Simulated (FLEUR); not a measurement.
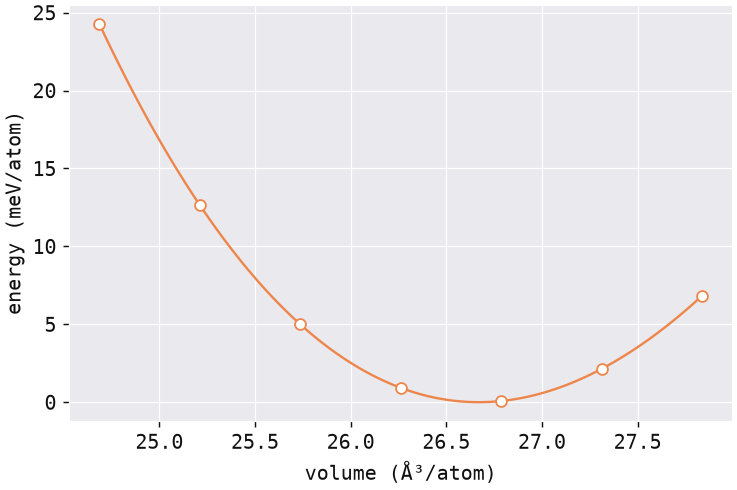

The figure shows the energy against volume.

Method: all-electron LAPW DFT, no spin polarisation; energies at scaled volumes of the given cell, shape and fractions fixed, counted from the fit's minimum, third-order Birch-Murnaghan fit (FLEUR MaX-R8.1 (later development tree)). Level: PBE.

For which of these solids was it computed?
A. MgTe, Fm-3m (No. 225)
B. LuP, Fm-3m (No. 225)
C. Ru, P6_3/mmc (No. 194)
D. Nb, Fm-3m (No. 225)

Answer. A, MgTe: energy from 0.08 meV/atom to 24.30 meV/atom, V0 26.67 Å³/atom, B0 46.1 GPa. The others give: LuP, energy from 0.00 meV/atom to 24.17 meV/atom, V0 21.09 Å³/atom, B0 88.9 GPa; Ru, energy from 2.70 meV/atom to 83.25 meV/atom, V0 13.77 Å³/atom, B0 312 GPa; Nb, energy from 0.74 meV/atom to 44.44 meV/atom, V0 18.71 Å³/atom, B0 164 GPa.

For Ru, limits of the calculation: the atomic fractions, and in a volume scan the shape, are frozen while scaling, which makes layered, chain and framework solids too stiff.
